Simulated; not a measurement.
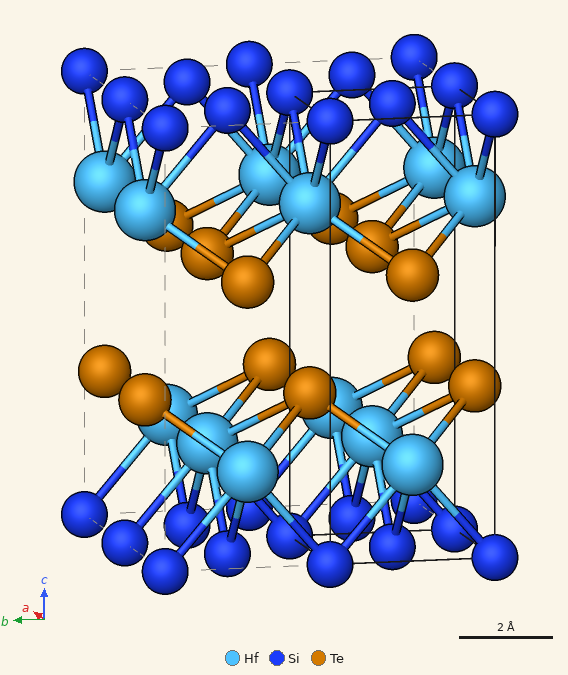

Ball-and-stick model, viewed from a general direction. The picture spans 2×2×1 cells, one conventional unit cell being drawn with solid lines.

Explain the picture.

It has the composition HfSiTe. The structure has P4/nmm (No. 129) symmetry and a primitive tetragonal lattice. Type of structure: PbFCl type. The cell comprises 2 formula units: 2 Hf, 2 Si, 2 Te. Hf is surrounded by four Si and four Te (about 2.8 Å to Si, 2.9 Å to Te). Te bonds to four Hf at about 2.9 Å. Some metal-metal contacts may not be counted. The contacts within bonding distance build HfSiTe layers parallel to (001).

Starting structure: a structure as deposited in the Crystallography Open Database. Earlier steps of the study may have refined or changed the cell and positions. An electronic-structure calculation with the program was run on it.

The run behind this (6 atoms in its input) took 35 s of wall time on 2 threads (processor not recorded). The program was a development build.
